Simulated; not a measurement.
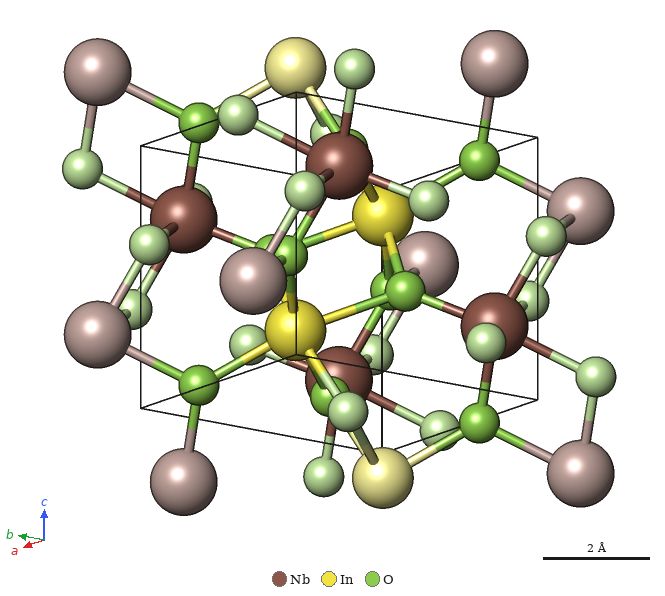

Ball-and-stick drawing of the structure, looking from a general direction. Thin lines show the conventional unit cell, with boundary atoms drawn in all their periodic places. Bonds that leave the box are completed with the atoms at their other ends, in fainter colours.

NbInO4, space group P2/c (No. 13), a = 4.86 Å, b = 5.80 Å, c = 5.15 Å, α = 90.00°, β = 91.02°, γ = 90.00°.

Electronic-structure method: DFT, PBE, plane waves, PAW. Parameters: 420 eV cutoff, k-points about 0.27 Å⁻¹ apart, Fermi-Dirac smearing of 0.02 eV, no spin polarisation.

Is the electronic structure metallic or gapped?

An insulator at this level, with a gap of 3.29 eV, indirect; the smallest direct gap is 3.40 eV.

What is the computed pressure?

The computed pressure is 5.4 GPa (compressed: it would expand).

The structure comes from a structure listed in the Materials Project. Earlier steps of the study may have refined or changed the cell and positions. A calculation with the program used it as input.

At this level of theory the cell isn't at rest (compressed, at 5 GPa), so its distances can differ from those at equilibrium, the more so the softer the solid.

The PBE band structure behind this (12 atoms in its input) took 13 s of wall time on one NVIDIA H100 GPU, with 2 threads of AMD EPYC 7R13 (Zen 3). The host was shared with other jobs. The program was a development build.
